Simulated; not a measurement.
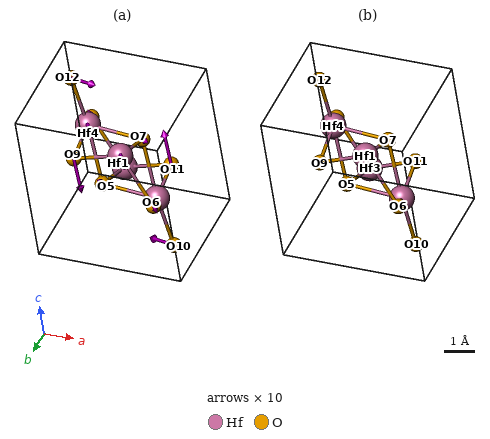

The structure of solid HfO2 (set up in P2_1/c) before (left) and after (right) a relaxation, at one scale. The purple arrows give the displacements (the part carried along by the change of the cell is left out), 10 times their true length.

Style: ball-and-stick. Shown: the cell of the calculation, from a free direction.

Case: volume × 0.94, shape and atoms relaxed.

All numbers below come from an electronic-structure code, DFT PBE, scalar-relativistic, plane waves, PAW. Settings: plane-wave cutoff 420 eV; k-point mesh 6 × 6 × 6; occupations gaussian; smearing width 0.02 eV; no spin polarisation; cell relaxed at fixed volume; force threshold 0.01 eV/Å; at most 30 steps.

> Summarise the run.

The run was cut off at its time limit before it had confirmed the relaxation, so the last structure need not be the relaxed one. The largest moves relative to the cell, 0.13 Å, are those of O atoms. By element the largest moves are O 0.13 Å, Hf 0.01 Å. The drawn cell changes at constant volume: a 5.044 → 5.026 Å (−0.4 %), b 5.144 → 5.192 Å (+0.9 %), c 5.210 → 5.169 Å (−0.8 %), β 99.3° → 98.5°. Some distances before and after: Hf–O 2.127 → 2.162 Å, Hf–Hf 3.396 → 3.362 Å, Hf–O 2.026 → 2.050 Å, Hf–O 2.150 → 2.173 Å. The space group stays P2_1/c (No. 14). Over 3 geometry steps the energy falls by 42.8 meV per cell of the calculation. Largest force component: 0.18 eV/Å at the start, 0.048 eV/Å at the end. The pressure goes from 14.28 to 11.01 GPa. The run took 2.7 min on 2 threads of Arm Neoverse V2, on a shared host, peak memory 0.93 GiB.
